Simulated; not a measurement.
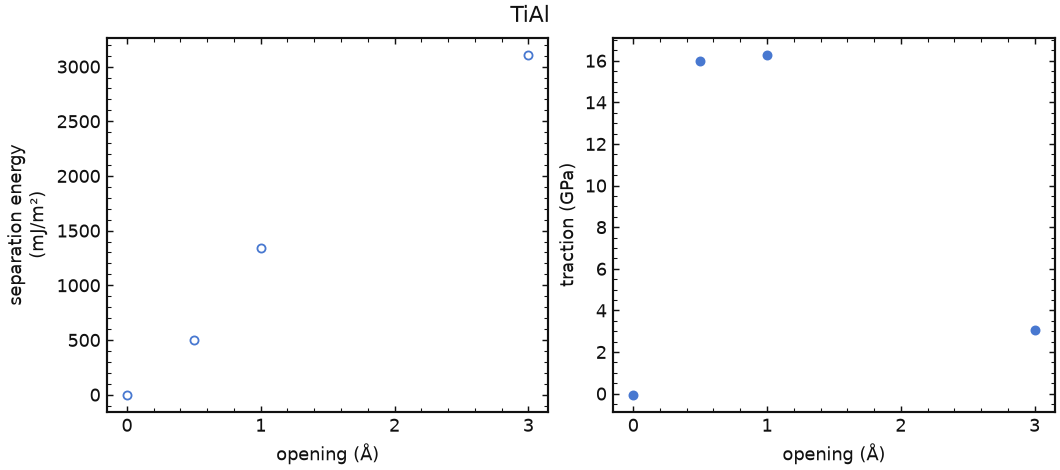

Plotted: separation energy and traction against opening for TiAl, space group P-6m2 (No. 187).

Structure:
```yaml
crystal:
  lattice:
    - [1.43430, -2.48428, 0.00000]
    - [0.00000, 0.00000, -4.63387]
    - [8.60579, 4.96856, 0.00000]
  atoms:
    - { symbol: Ti, position: [0.50000, 0.00000, 0.08335] }
    - { symbol: Ti, position: [0.00000, 0.00000, 0.33335] }
    - { symbol: Ti, position: [0.50000, 0.00000, 0.58335] }
    - { symbol: Ti, position: [0.00000, 0.00000, 0.83335] }
    - { symbol: Al, position: [0.50000, 0.50000, 0.91668] }
    - { symbol: Al, position: [0.00000, 0.50000, 0.16668] }
    - { symbol: Al, position: [0.50000, 0.50000, 0.41668] }
    - { symbol: Al, position: [0.00000, 0.50000, 0.66668] }
```

How it was computed, with an electronic-structure code: rigid opening of a crystal across a plane by lengthening cell vector c along the normal, one cut a cell, unrelaxed, by plane-wave density functional theory with PAW datasets, free energies less that of the undisturbed cell; scalar-relativistic. Level: r2SCAN, no spin polarisation.

- wave cutoff: 500 eV
- k mesh: 20×13×6
- occupations: Gaussian
- smearing width: 0.15 eV
- k shift: (0, 0, 0) (mesh steps)
- start: relaxed
- height of the cut: 0 (fraction of cell vector c)

How does the separation energy vary with opening?

Answer. It rises from 0.0 mJ/m² at opening 0.0 Å to 3106.8 mJ/m² at 3.0 Å.

Read off the course of the traction.

Answer. It goes from −0.05 GPa at opening 0.0 Å to 3.04 GPa at 3.0 Å, not monotonically, with a high of 16.28 GPa at 1.0 Å.

Run times: 4 of the runs behind this (r2SCAN single point; inputs of 8 atoms) needed 45 to 62 s of wall time each, on 2 threads of AMD EPYC 9R45 (Zen 5). Launch command: `dft run input.yaml --threads 2 --pin off --max-ram 5120MiB --backend cpu --events-out ev --progress --plain --runs-dir out`. The hosts were shared with other jobs. The program was a development build.
